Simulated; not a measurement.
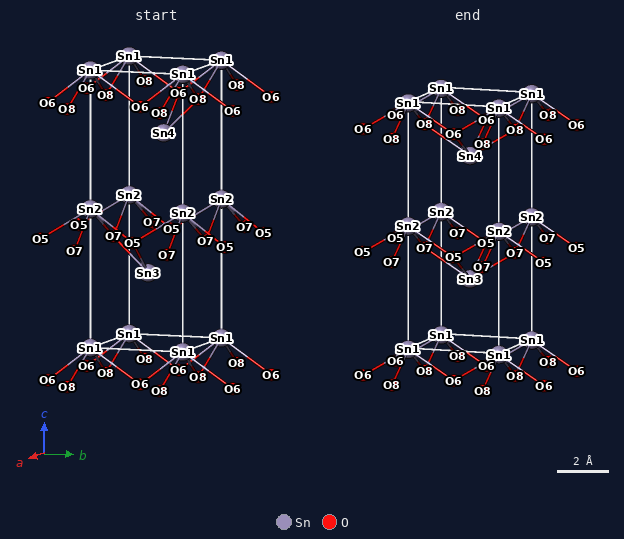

The structure of crystalline SnO (built on the database_36 type) (coarse preliminary run) before (left) and after (right) a relaxation, at one scale.

A ball-and-stick model of the cell of the calculation, seen slightly off an axis.

Case: structure reported for this formula (Cmc2_1, No. 36).

Level of theory: DFT r2SCAN, scalar-relativistic, plane waves, PAW. (plane-wave cutoff 500 eV; k-point mesh 4 × 4 × 2; occupations gaussian; smearing width 0.1 eV; no spin polarisation; cell and atoms relaxed; force threshold 0.04 eV/Å; at most 70 steps)

Describe what moved and what it gained.

The largest moves relative to the cell, 0.38 Å, are those of O5, O6, O7 and O8. O6 goes along [−1 −1 0]. Largest moves by element: O 0.38 Å, Sn 0.33 Å. Cell: a = b 3.799 → 3.808 Å (+0.2 %), c 11.120 → 9.872 Å (−11.2 %), γ 97.7° → 90.0°. Volume −10.0 %. Among the contacts that change: O5–O7 1.800 → 2.692 Å, Sn3–O5 2.765 → 2.223 Å, Sn1–O6 2.527 → 2.223 Å, Sn3–O5 (another image) 1.992 → 2.223 Å. New near contacts form: Sn3–O5 (2.77 → 2.22 Å), Sn3–O7 (2.77 → 2.22 Å), Sn4–O6 (2.77 → 2.22 Å), Sn4–O8 (2.77 → 2.22 Å). Among the angles between lasting bonds that change: Sn1–O6–Sn4 127.7° → 105.5°, Sn1–O6–Sn1 108.3° → 117.8°, O5–Sn2–O5 108.3° → 117.8°. The space group (tolerance 0.01 Å) goes from Cmc2_1 (No. 36) to Cmce (No. 64). After 5 accepted moves (6 points after the start) the energy has fallen by 1027 meV per atom. Largest force component: 9.3 eV/Å at the start, 0.0082 eV/Å at the end. The pressure goes from 7.06 to 0.04 GPa. The SCF was repeated once at an unchanged geometry on a basis and grid sized afresh for the cell, which shifted the energy by 0.5 meV per atom at most. The run took 85 s on 4 threads of Arm Neoverse N1, with other jobs on the host, peak memory 0.78 GiB.
